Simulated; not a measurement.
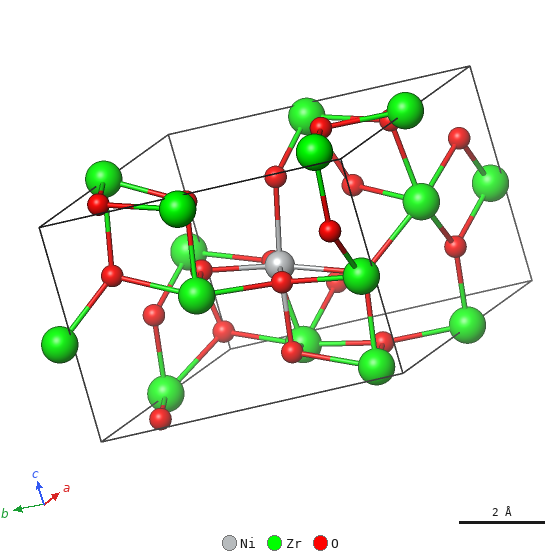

Drawn in the ball-and-stick manner and seen from a general direction. Lines trace the edges of the supercell. The host is ZrO2, in a cell of 24 sites, and the cell carries a charge of -1.

What has been changed against the perfect crystal?

Answer. Nickel on a zirconium site (a substitutional impurity). It is bonded to six O in a distorted octahedral arrangement at about 1.9 to 2.2 Å. Some metal-metal contacts may not be counted.

Results below were computed with DFT PBEsol, scalar-relativistic, plane waves, PAW; the settings were a basis cut at 420 eV, a 2×2×2 grid in reciprocal space, Gaussian smearing of 0.01 eV, collinear spins.

Is a magnetic moment found?

Answer. Yes, a net moment of 1.0 μB per cell in this solution.

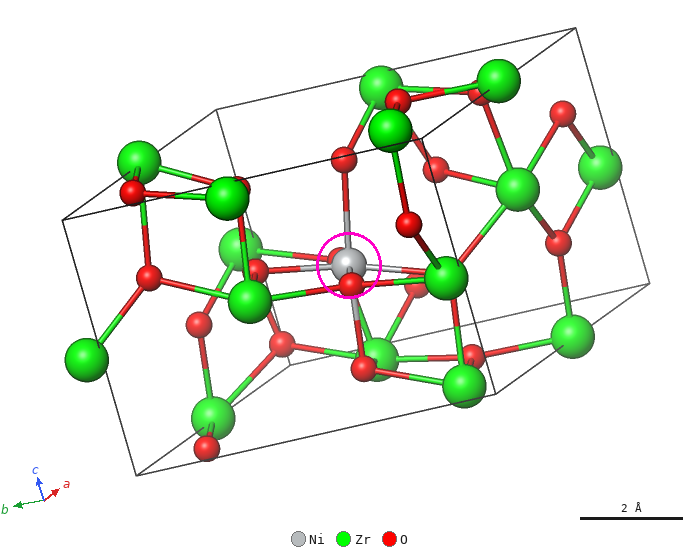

The same cell with a ring at the defect's site.

The atoms were relaxed in the host's cell with DFT PBEsol, scalar-relativistic, plane waves, PAW.

Cost: the PBEsol relaxation behind this (24 atoms in its input) took 2.1 min on 4 threads of Intel Xeon 6975P-C (Granite Rapids), with a peak memory of 1.2 GiB. The machine was shared, so the time is rough. The program was a development build.
